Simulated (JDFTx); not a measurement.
**HgS: band-structure run**

The run: band-structure run of HgS (Fm-3m, 2 atoms in the cell). Method and program: Kohn-Sham DFT of a periodic cell, TASK, SG15-PBE-1.2, no spin polarisation (JDFTx 1.7.0 (patched build)).

The structure derives from a Materials Project entry.

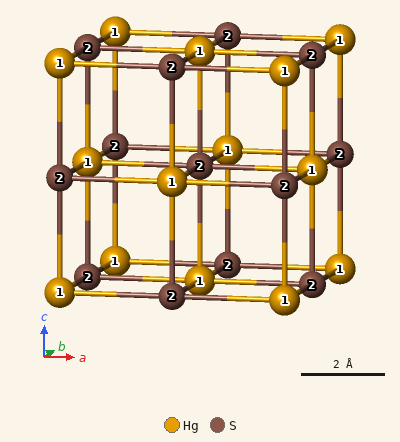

Fig. 1: The structure (ball-and-stick view of the cell 4 times as large as that of the calculation, set on its symmetry axes, seen slightly off an axis; atoms are numbered from 1 in the order of the input).

Results in brief:

| quantity | value |
| --- | --- |
| outcome | converged |
| space group (tolerance 0.01 Å) | Fm-3m (225) |
| electrons treated | 26 |
| Fermi energy | 9.914 eV |
| gap on the band path | 0.00 eV |
| hardware | 1 thread of Arm Neoverse V2, 24 GiB of memory available, shared host |
| wall time | 3.5 min |
| peak memory | 0.13 GiB |

Points of doubt noted for this run: coarse mesh; metagga forces on grid. Spin–orbit coupling is left out, which matters for Hg.

The input:
```
include HgS.lattice
coords-type Lattice
include HgS.ionpos

ion-species pseudo/Hg.upf
ion-species pseudo/S.upf
elec-cutoff 40 320
elec-ex-corr mgga-x-task lda-c-pw
elec-smearing Fermi 0.0018374661
elec-n-bands 19
electronic-minimize nIterations 30 energyDiffThreshold 1e-06
davidson-band-ratio 1.3
forces-output-coords Cartesian
include path.kpoints
symmetries none
fix-electron-density run.$VAR

dump-name bands.$VAR
dump End Ecomponents EigStats BandEigs Kpoints Forces
```

File HgS.lattice:
```
lattice \
    0.0000000000     5.2737815282     5.2737815282 \
    5.2737815282     0.0000000000     5.2737815282 \
    5.2737815282     5.2737815282     0.0000000000
```

File HgS.ionpos:
```
ion Hg     0.0000000000     0.0000000000     0.0000000000 1
ion S      0.5000000000     0.5000000000     0.5000000000 1
```

File path.kpoints:
```
kpoint +0.0000000000 +0.0000000000 +0.0000000000 0.020000000000
kpoint +0.0714285714 +0.0000000000 +0.0714285714 0.020000000000
kpoint +0.1428571429 +0.0000000000 +0.1428571429 0.020000000000
kpoint +0.2142857143 +0.0000000000 +0.2142857143 0.020000000000
kpoint +0.2857142857 +0.0000000000 +0.2857142857 0.020000000000
kpoint +0.3571428571 +0.0000000000 +0.3571428571 0.020000000000
kpoint +0.4285714286 +0.0000000000 +0.4285714286 0.020000000000
kpoint +0.5000000000 +0.0000000000 +0.5000000000 0.020000000000
kpoint +0.5000000000 +0.0833333333 +0.5833333333 0.020000000000
kpoint +0.5000000000 +0.1666666667 +0.6666666667 0.020000000000
kpoint +0.5000000000 +0.2500000000 +0.7500000000 0.020000000000
kpoint +0.4375000000 +0.3125000000 +0.7500000000 0.020000000000
kpoint +0.3750000000 +0.3750000000 +0.7500000000 0.020000000000
kpoint +0.3281250000 +0.3281250000 +0.6562500000 0.020000000000
kpoint +0.2812500000 +0.2812500000 +0.5625000000 0.020000000000
kpoint +0.2343750000 +0.2343750000 +0.4687500000 0.020000000000
kpoint +0.1875000000 +0.1875000000 +0.3750000000 0.020000000000
kpoint +0.1406250000 +0.1406250000 +0.2812500000 0.020000000000
kpoint +0.0937500000 +0.0937500000 +0.1875000000 0.020000000000
kpoint +0.0468750000 +0.0468750000 +0.0937500000 0.020000000000
kpoint +0.0000000000 +0.0000000000 +0.0000000000 0.020000000000
kpoint +0.0833333333 +0.0833333333 +0.0833333333 0.020000000000
kpoint +0.1666666667 +0.1666666667 +0.1666666667 0.020000000000
kpoint +0.2500000000 +0.2500000000 +0.2500000000 0.020000000000
kpoint +0.3333333333 +0.3333333333 +0.3333333333 0.020000000000
kpoint +0.4166666667 +0.4166666667 +0.4166666667 0.020000000000
kpoint +0.5000000000 +0.5000000000 +0.5000000000 0.020000000000
kpoint +0.5250000000 +0.4500000000 +0.5250000000 0.020000000000
kpoint +0.5500000000 +0.4000000000 +0.5500000000 0.020000000000
kpoint +0.5750000000 +0.3500000000 +0.5750000000 0.020000000000
kpoint +0.6000000000 +0.3000000000 +0.6000000000 0.020000000000
kpoint +0.6250000000 +0.2500000000 +0.6250000000 0.020000000000
kpoint +0.5625000000 +0.2500000000 +0.6875000000 0.020000000000
kpoint +0.5000000000 +0.2500000000 +0.7500000000 0.020000000000
kpoint +0.5000000000 +0.2916666667 +0.7083333333 0.020000000000
kpoint +0.5000000000 +0.3333333333 +0.6666666667 0.020000000000
kpoint +0.5000000000 +0.3750000000 +0.6250000000 0.020000000000
kpoint +0.5000000000 +0.4166666667 +0.5833333333 0.020000000000
kpoint +0.5000000000 +0.4583333333 +0.5416666667 0.020000000000
kpoint +0.5000000000 +0.5000000000 +0.5000000000 0.020000000000
kpoint +0.4791666667 +0.4791666667 +0.5416666667 0.020000000000
kpoint +0.4583333333 +0.4583333333 +0.5833333333 0.020000000000
kpoint +0.4375000000 +0.4375000000 +0.6250000000 0.020000000000
kpoint +0.4166666667 +0.4166666667 +0.6666666667 0.020000000000
kpoint +0.3958333333 +0.3958333333 +0.7083333333 0.020000000000
kpoint +0.3750000000 +0.3750000000 +0.7500000000 0.020000000000
kpoint +0.6250000000 +0.2500000000 +0.6250000000 0.020000000000
kpoint +0.5833333333 +0.1666666667 +0.5833333333 0.020000000000
kpoint +0.5416666667 +0.0833333333 +0.5416666667 0.020000000000
kpoint +0.5000000000 +0.0000000000 +0.5000000000 0.020000000000
```

Command:
```bash
jdftx -c 1 -i bands.in -o bands.out
```

The program's output:
```
*************** JDFTx 1.7.0 (patched build) ***************

Input parsed successfully to the following command list (including defaults):
[... the input with its defaults ...]

---------- Initializing the Grid ----------
R =
[            0      5.27378      5.27378  ]
[      5.27378            0      5.27378  ]
[      5.27378      5.27378            0  ]
unit cell volume = 293.357
G =
[    -0.5957     0.5957     0.5957  ]
[     0.5957    -0.5957     0.5957  ]
[     0.5957     0.5957    -0.5957  ]
Minimum fftbox size, Smin = [  64  64  64  ]
Chosen fftbox size, S = [  64  64  64  ]

---------- Initializing tighter grid for wavefunction operations ----------
R =
[            0      5.27378      5.27378  ]
[      5.27378            0      5.27378  ]
[      5.27378      5.27378            0  ]
unit cell volume = 293.357
G =
[    -0.5957     0.5957     0.5957  ]
[     0.5957    -0.5957     0.5957  ]
[     0.5957     0.5957    -0.5957  ]
Minimum fftbox size, Smin = [  44  44  44  ]
Chosen fftbox size, S = [  48  48  48  ]

---------- Exchange Correlation functional ----------
Initialized LibXC exchange functional 'TASK exchange of Aschebrock and Kuemmel'
Initialized LibXC correlation functional 'Perdew & Wang'

---------- Setting up pseudopotentials ----------
Width of ionic core gaussian charges (only for fluid interactions / plotting) set to 0

Reading pseudopotential file 'pseudo/Hg.upf':
  'Hg' pseudopotential, 'PBE' functional
  Generated using ONCVPSP code by D. R. Hamann
  20 valence electrons, 0 orbitals, 8 projectors, 602 radial grid points, with lMax = 3
  Core radius for overlap checks: 2.90 bohrs.

Reading pseudopotential file 'pseudo/S.upf':
  'S' pseudopotential, 'PBE' functional
  Generated using ONCVPSP code by D. R. Hamann
  6 valence electrons, 0 orbitals, 4 projectors, 602 radial grid points, with lMax = 1
  Core radius for overlap checks: 1.63 bohrs.

Initialized 2 species with 2 total atoms.

Folded 50 k-points by 1x1x1 to 50 k-points.

---------- Setting up k-points, bands, fillings ----------
No reducable k-points.
Computing the number of bands and number of electrons
Calculating initial fillings.
nElectrons:  26.000000   nBands: 19   nStates: 50

----- Setting up reduced wavefunction bases (one per k-point) -----
average nbasis = 3546.620 , ideal nbasis = 3544.707

---------- Setting up ewald sum ----------
Optimum gaussian width for ewald sums = 2.395260 bohr.
Real space sum over 1331 unit cells with max indices [  5  5  5  ]
Reciprocal space sum over 2197 terms with max indices [  6  6  6  ]

---------- Allocating electronic variables ----------
Reading n from file 'run.n' ... done
Reading tau from file 'run.tau' ... done
Initializing wave functions:  (No orbitals for LCAO)  bandwidth-limited random numbers

----------- Band structure minimization -------------
Minimization will be done independently for each quantum number.

---- Minimization of quantum number:     0  [ +0.0000000 +0.0000000 +0.0000000 ]  0.040000000 ----
BandDavidson: Iter:   0  Eband: +0.460195516298986
BandDavidson: Iter:   1  Eband: +0.034882880431503  dEband: -4.253126e-01
BandDavidson: Iter:   2  Eband: -0.131437949086400  dEband: -1.663208e-01
BandDavidson: Iter:   3  Eband: -0.169738739334390  dEband: -3.830079e-02
[... 773 lines of inner loops ...]
BandDavidson: Iter:  11  Eband: -0.184070021853480  dEband: -1.190889e-06
BandDavidson: Iter:  12  Eband: -0.184070464176246  dEband: -4.423228e-07
BandDavidson: Converged (dEband<1.000000e-06)
	FillingsUpdate:  mu: +0.362233299  nElectrons: 26.000000
WARNING: these k-points are no uniform mesh, so that mu and the fillings of partly filled bands are only those of these points: take mu from the calculation that made the density or potential.

Dumping 'bands.eigStats' ...
	eMin: -4.016641 at state 4 ( [ +0.285714 +0.000000 +0.285714 ] spin 0 )
	HOMO: +0.360984 at state 16 ( [ +0.187500 +0.187500 +0.375000 ] spin 0 )
	mu  : +0.362233
	LUMO: +0.362611 at state 47 ( [ -0.416667 +0.166667 -0.416667 ] spin 0 )
	eMax: +0.956722 at state 6 ( [ +0.428571 +0.000000 +0.428571 ] spin 0 )
	HOMO-LUMO gap: +0.001627
	Optical gap  : +0.005804 at state 40 ( [ +0.479167 +0.479167 -0.458333 ] spin 0 )
Done!
```
